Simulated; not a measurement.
# Calculations on CaCl2

Part 1: Relaxation

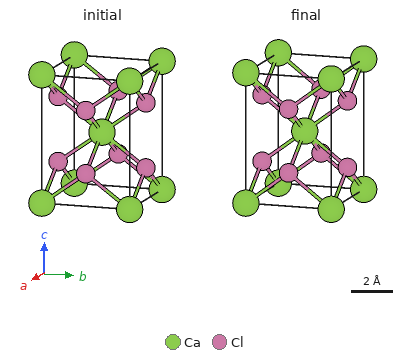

The structure of a crystal of CaCl2 (set up in Immm) before (left) and after (right) a relaxation, at one scale.

A ball-and-stick model of the cell of the calculation, seen slightly off an axis.

Case: uniaxial strain along a of +6.0 %; b, c and atoms relaxed.

These are results of an electronic-structure code, DFT PBEsol, scalar-relativistic, plane waves, PAW, not measurements. Set-up: plane-wave cutoff 420 eV; k-point mesh 6 × 6 × 4; occupations gaussian; smearing width 0.02 eV; no spin polarisation; cell relaxed at fixed a, angles; force threshold 0.008 eV/Å; at most 40 steps.

**Summarise the run.**

After 3 accepted moves (4 points after the start) the energy has fallen by 4.3 meV per atom. The largest force component goes from 0.02 to 0.0016 eV/Å. The pressure goes from −0.97 to −0.46 GPa. The SCF was repeated once at an unchanged geometry on a basis and grid sized afresh for the cell, which shifted the energy by less than 0.05 meV per atom at most. The largest moves relative to the cell, 0.011 Å, are those of Cl atoms. Ca stays in place. The drawn cell changes as follows: a unchanged at 4.965 Å, b 4.614 → 4.485 Å (−2.8 %), c 6.525 → 6.631 Å (+1.6 %); the volume changes by −1.2 %. Near-neighbour distances that change, for instance: Ca–Cl 2.840 → 2.810 Å, Ca–Cl 2.957 → 2.965 Å. Bond angles that change, for instance: Ca–Cl–Ca 108.7° → 105.9°. The space group stays Immm (No. 71). The run took about 40 core-seconds on a shared host.

Part 2: Relaxation

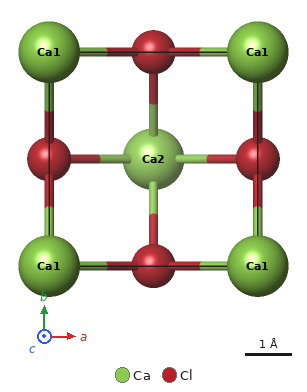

This is the input geometry for a relaxation of crystalline CaCl₂ (set up in Immm). A ball-and-stick model of the cell of the calculation, seen along the c axis.

Case: uniaxial strain along a of -2.0 %; b, c and atoms relaxed.

Level of theory: DFT PBEsol, scalar-relativistic, plane waves, PAW.

Input file:
```yaml
crystal:
  lattice:
    - [3.2458646853, 3.2458646853, 0.0]
    - [-3.3286673558, 3.3286673558, 0.0]
    - [0.0, 0.0, 6.6573347116]
  atoms:
    - { symbol: Ca, position: [0.0, 0.0, 0.0] }
    - { symbol: Ca, position: [0.5, 0.5, 0.5] }
    - { symbol: Cl, position: [0.0, 0.5, 0.75] }
    - { symbol: Cl, position: [0.5, 0.0, 0.75] }
    - { symbol: Cl, position: [0.5, 0.0, 0.25] }
    - { symbol: Cl, position: [0.0, 0.5, 0.25] }
basis:
  ecutwfc: 420
kpoints:
  mp_grid: { grid: [6, 6, 4] }
hamiltonian:
  xc: pbesol
scf:
  occupations: { method: gaussian, width: 0.02 }
output:
  forces: true
  stress: true
  eigenvalues: true
relax:
  adjacent_minimum: "off"
  f_tol: 0.008
  max_steps: 40
  cell: { stress_tol: 0.015, fix: [a, angles] }
```

Q: What does the optimiser find from here?

A: The largest moves relative to the cell, 0.015 Å, are those of Cl3, Cl4, Cl5 and Cl6. Cl4 goes along −c. Ca stays in place. Cell: a unchanged at 4.590 Å, b 4.707 → 4.760 Å (+1.1 %), c 6.657 → 6.634 Å (−0.3 %). Volume +0.8 %. Some distances before and after: Ca1–Cl3 2.883 → 2.893 Å, Ca1–Cl4 2.835 → 2.840 Å. The space group stays Immm (No. 71). Over 3 accepted moves (4 points after the start) the energy falls by 4.6 meV per cell of the calculation. Largest force component: 0.052 eV/Å at the start, 0.0002 eV/Å at the end. The pressure goes from 0.52 to 0.17 GPa. The SCF was repeated once at an unchanged geometry on a basis and grid sized afresh for the cell, which shifted the energy by less than 0.05 meV per cell of the calculation at most.

After the run, drawn alike:

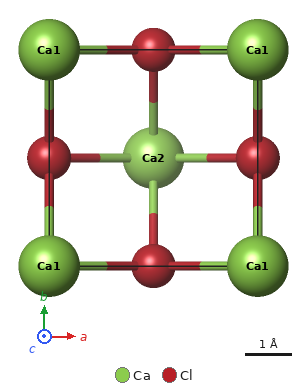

Part 3: A change

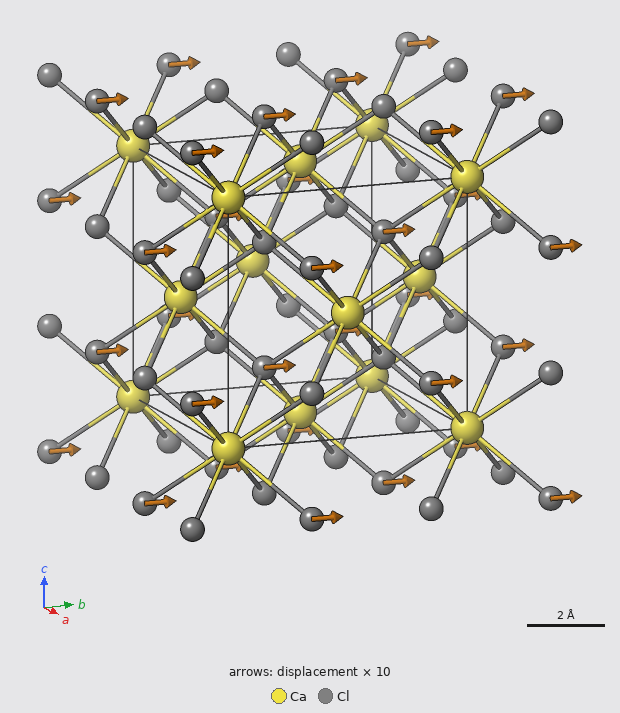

A symmetric starting cell of CaCl$_{2}$. The orange arrows show how the atoms are displaced, magnified 10 times. The picture is a ball-and-stick view of the conventional cell (4 times the calculation's cell), seen slightly off an axis. Lengths and directions refer to the drawn axes.

These are results of an electronic-structure code, DFT PBEsol, scalar-relativistic, plane waves, PAW, not measurements. Set-up: plane-wave cutoff 420 eV; k-point mesh 6 × 6 × 6; occupations gaussian; smearing width 0.02 eV; no spin polarisation.

Question: Describe the change and its computed effect.

Answer: A single atom, Cl, is moved by 0.09 Å along +b. No relaxation follows. The starting cell wasn't computed here and needn't be at equilibrium, so pressure and forces aren't due to the change alone. The pressure is −1.4 GPa (not all of it need come from the change, since the unchanged cell can be under pressure at this level too). The principal stresses (compression positive) are −1.2 GPa along [1 0 1], −1.3 GPa along b, −1.7 GPa along [1 0 −1]. The largest force is 0.24 eV/Å, on a Cl atom. The forces mostly point back along the displacements (cosine −0.80). Some distances before and after: Ca–Cl 2.905 → 2.854 to 2.958 Å. The space group (tolerance 0.01 Å) goes from Fm-3m (No. 225) to Imm2 (No. 44).

Part 4: A change

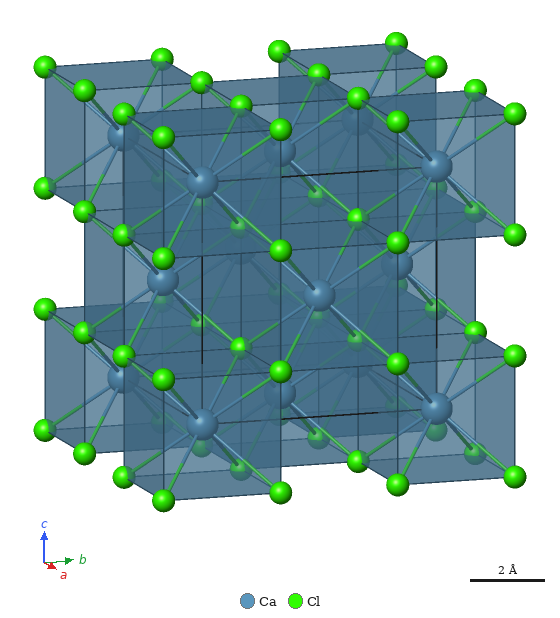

This is a symmetric starting cell of CaCl$_{2}$. A polyhedral model of the conventional cell (4 times the calculation's cell), seen slightly off an axis. Lengths and directions refer to the drawn axes.

Computed with DFT PBEsol, scalar-relativistic, plane waves, PAW. (plane-wave cutoff 420 eV; k-point mesh 6 × 6 × 6; occupations gaussian; smearing width 0.02 eV; no spin polarisation)

Now this is done to it. The cell is strained by +0.3 % along b and −5.7 % across it (volume −10.9 %) and a single atom, Ca, is moved by 0.53 Å along +b. No relaxation follows. The starting cell wasn't computed here and needn't be at equilibrium, so pressure and forces aren't due to the change alone.

**What does the calculation give for the changed structure?**

The pressure is 9.6 GPa (not all of it need come from the change, since the unchanged cell can be under pressure at this level too). The principal stresses (compression positive) are 3.9 GPa along b and 12.5 GPa across it. The largest force is 2.1 eV/Å, on the Ca atom, along −b. The forces mostly point back along the displacements (cosine −0.82). Some distances before and after: Ca–Cl 2.905 → 2.515 to 3.147 Å. The space group (tolerance 0.01 Å) goes from Fm-3m (No. 225) to I4mm (No. 107).

Drawn alike, the variant:

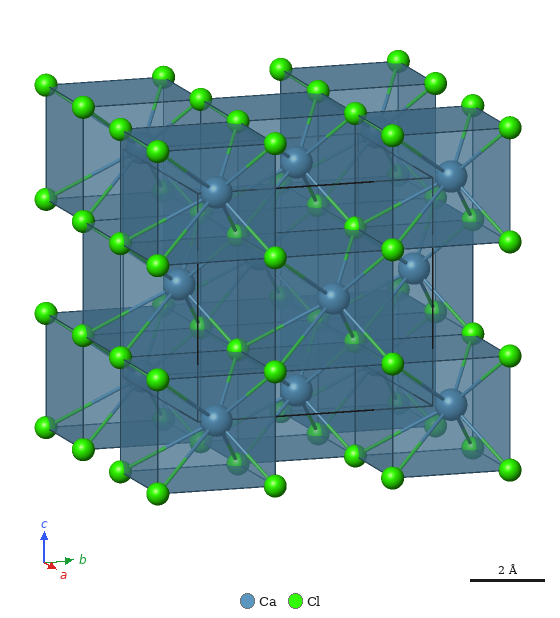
